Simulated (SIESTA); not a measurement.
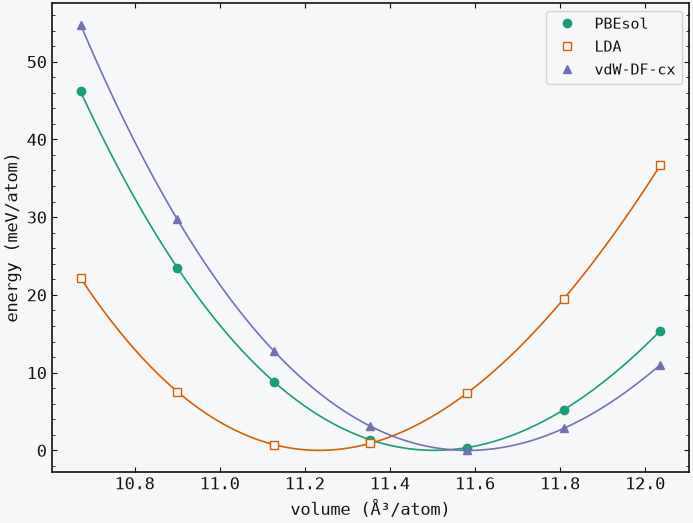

The plot gives the computed energy against volume, with one curve for each functional, for TiO₂ (space group I4_1/amd).

How it was computed, with SIESTA 5.4.2: DFT in numerical atomic orbitals with pseudopotentials, no spin polarisation; energies at scaled volumes of the given cell, shape and fractions fixed, counted from the fit's minimum, third-order Birch-Murnaghan fit. All runs: no spin polarisation.

```tsv
setting	value
k mesh	7×7×7
occupations	Fermi–Dirac
smearing width	0.05 eV
potentials	PseudoDojo 0.4 standard, converted to PSML, two zetas on semicore shells
```

Give the values behind the plot as a table.

PBEsol:
```
volume (Å³/atom)  energy (meV/atom)
           10.67              46.19
           10.90              23.52
           11.13               8.84
           11.35               1.39
           11.58               0.33
           11.81               5.20
           12.04              15.37
```

LDA:
```
volume (Å³/atom)  energy (meV/atom)
           10.67              22.16
           10.90               7.57
           11.13               0.74
           11.35               0.91
           11.58               7.37
           11.81              19.48
           12.04              36.67
```

vdW-DF-cx:
```
volume (Å³/atom)  energy (meV/atom)
           10.67              54.76
           10.90              29.74
           11.13              12.78
           11.35               3.14
           11.58              -0.01
           11.81               2.82
           12.04              11.02
```

Limits of the calculation: mulliken charges of long orbitals (PBEsol, LDA); shape and atomic fractions are frozen while scaling, which makes layered, chain and framework solids too stiff.

Wall-clock times with 6 atoms in the input: LDA single point (7 runs), 80 s to 1.8 min each; PBEsol single point (7 runs), 2.5 to 4.3 min each; LDA equation of state, 11 min; PBEsol equation of state, 23 min; vdW-DF-cx equation of state, 38 min. They ran on one thread of various AMD EPYC and Intel Xeon processors. The times give a sense of scale, and aren't a controlled comparison. The hosts were shared with other jobs.
